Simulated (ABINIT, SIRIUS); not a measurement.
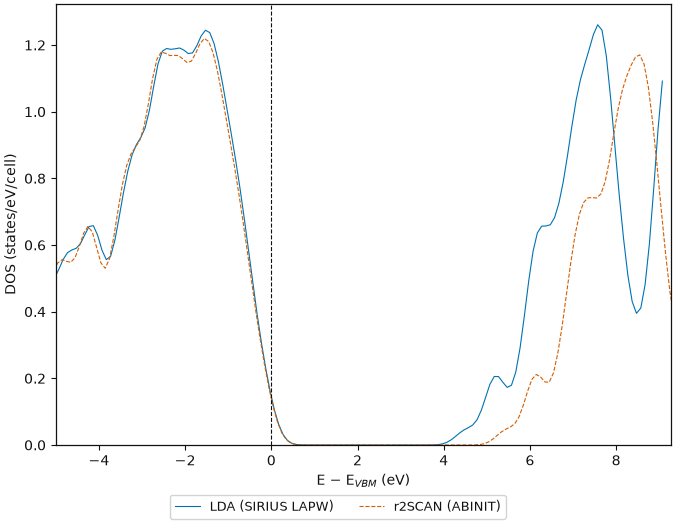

Total densities of states of rocksalt AlN, space group Fm-3m, 2 atoms in the primitive cell (cubic a = 4.069 Å), by two methods on the same cell. The DOS curves are built from the levels of the k mesh with Gaussians 0.55 eV wide, which also blur the band edges; ripples of that width can come from the mesh. Each is counted from its own valence-band top.

### How do the methods compare?

LDA (SIRIUS LAPW) gives a gap of 4.28 eV and r2SCAN (ABINIT) gives a gap of 5.21 eV.

Settings. LDA (SIRIUS LAPW): all-electron FP-LAPW, no spin polarisation, no spin-orbit coupling, 11×11×11 k mesh, Fermi-Dirac smearing of 0.05 eV (SIRIUS 7.12.0). r2SCAN (ABINIT): JTH PAW PBE v2.0, no spin polarisation, no spin-orbit coupling, 11×11×11 k mesh, 844 eV cutoff, Fermi-Dirac smearing of 0.05 eV (ABINIT).

Gaps are the smallest over all k points computed. The two runs differ in program as well. The mesh misses the band edges, which the band path finds closer together. LDA, GGA and most meta-GGA functionals understate gaps. The usual form of AlN is wurtzite. r2SCAN (ABINIT): the PAW data sets were made with another functional.

Wall time with 2 atoms in the input: r2SCAN band structure in ABINIT, 1.8 min on one thread of Arm Neoverse V1. The hosts were shared with other jobs.
